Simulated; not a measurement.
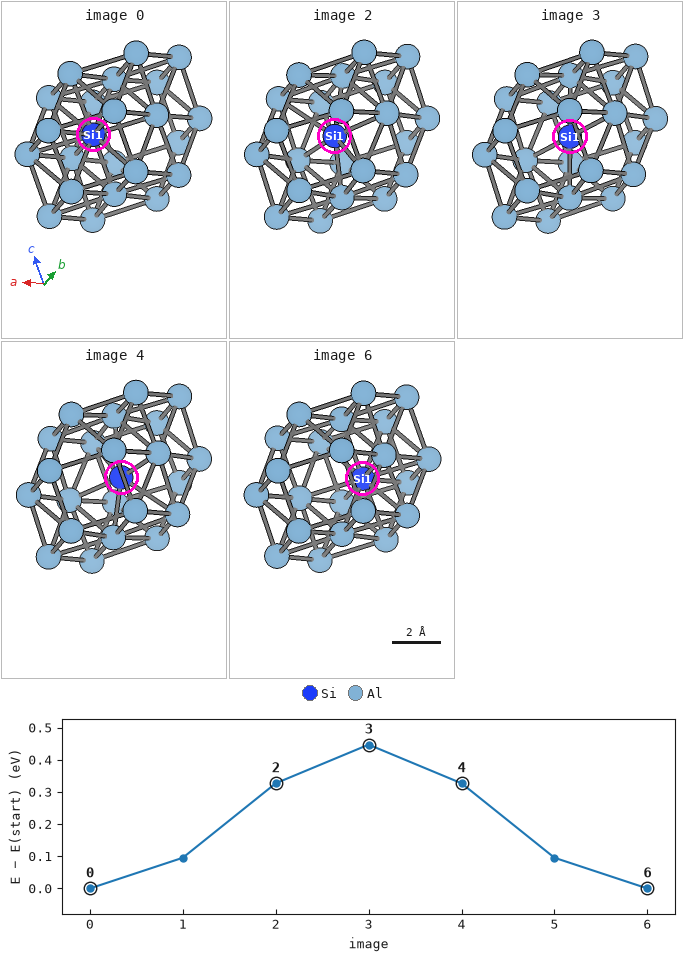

A nudged-elastic-band calculation for a defect cell of composition Al₂₅Si (26 atoms in the cell). Images are numbered from 0 (start) to 6 (end). The picture is a ball-and-stick view of the atoms within 4.4 Å of the middle of the path, seen from a free direction. The moving atom is ringed, with any periodic copies. Bonds to atoms that aren't drawn are left out.

The calculation used an electronic-structure code, DFT PBE, scalar-relativistic, plane waves, PAW. Run with plane-wave cutoff 420 eV; k-point mesh 3 × 3 × 3; Gaussian smearing 0.1 eV; 5 movable images; climbing image.

Describe the mechanism and the energy profile.

The Si atom travels furthest, 2.74 Å from end to end, along −a, on a straight line. At the highest image its nearest neighbour (Al) is 2.56 Å away, against 2.77 Å at the start, and the surrounding atoms stand up to 0.16 Å off the mean of their end positions. The barrier is about 0.45 eV in both directions, with image 3 at the top; the ends have the same energy. The band is converged.

The run took 4.4 min on 4 threads of Arm Neoverse V2, with other jobs on the host, peak memory 2.7 GiB.
